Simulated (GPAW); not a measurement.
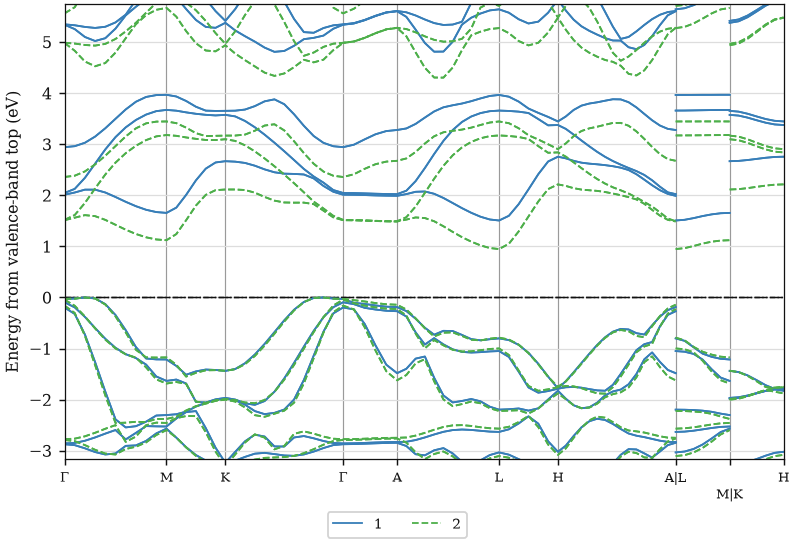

Band structures of CdI2-type ZrS2, space group P-3m1, 3 atoms in the cell (a = 3.691 Å, c = 6.041 Å (hexagonal axes)), by two methods on the same cell. Each is counted from its own valence-band top.

Question: Which curve is which? The methods: PBEsol+SOC, mBEEF+SOC.

Answer: 1 is mBEEF+SOC; 2 is PBEsol+SOC. mBEEF+SOC gives a gap of 1.51 eV along the path and PBEsol+SOC gives a gap of 0.95 eV along the path.

Settings. mBEEF+SOC: GPAW PAW data sets (gpaw-data 1.2.1), spin-orbit coupling, no magnetisation, 6×6×3 k mesh, 600 eV cutoff, Fermi-Dirac smearing of 0.05 eV (GPAW). PBEsol+SOC: PAW data sets generated in the run's folder for this functional, spin-orbit coupling, no magnetisation, 6×6×4 k mesh, 600 eV cutoff, Fermi-Dirac smearing of 0.05 eV (GPAW).

Spin-orbit coupling was added after a scalar SCF, so levels and gaps hold it while energy, forces, pressure and moments don't. This program's spin-orbit splittings come out too wide for heavy elements. The cell is a database's computed one. mBEEF+SOC: the PAW data sets were made with another functional. LDA, GGA and most meta-GGA functionals understate gaps.

Wall times with 3 atoms in the input: PBEsol band structure, 97 s on one thread of Arm Neoverse V1; mBEEF band structure, 2.9 min on one thread of Intel Xeon Platinum 8488C (Sapphire Rapids). This isn't a like-for-like benchmark. The hosts were shared with other jobs.
